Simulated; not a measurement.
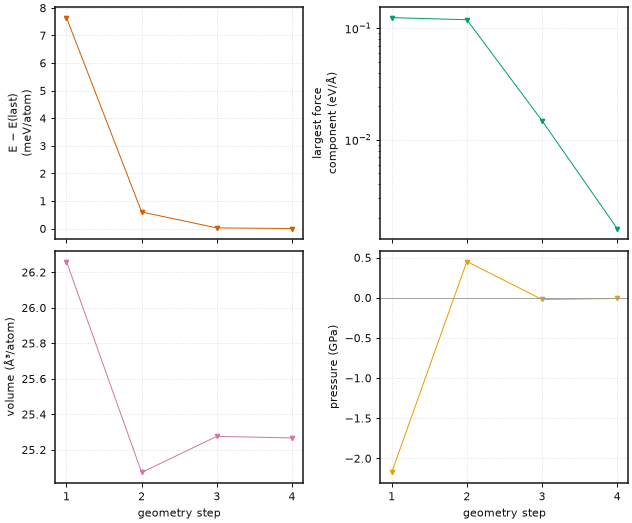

History of a geometry optimisation. CdGeAs₂ (I-42d, 8 atoms in the cell); the program, DFT, r2SCAN, plane waves, PAW; cutoff 500 eV, 6×6×6 k-mesh, Fermi–Dirac smearing of 0.02 eV. Atoms and cell relax. A closing SCF on a freshly chosen basis isn't drawn.

The optimisation met its thresholds at geometry 4, counting the start as the first. The energy fell by about 7.6 meV/atom from the first step to the last. The largest force component goes from about 0.12 eV/Å at the start to 1.6 × 10⁻³ eV/Å at the end. The volume shrinks from 26.26 to 25.27 Å³ per atom (−3.8 %), overshooting to 25.07 at step 2, as the pressure goes from −2.2 GPa to about 0 GPa.

Time and hardware: the r2SCAN relaxation behind this (8 atoms in its input) took 2.8 min of wall time on 2 threads of AMD EPYC 7R13 (Zen 3), with a peak memory of 1.4 GiB. The host was shared, and the program was a development build.
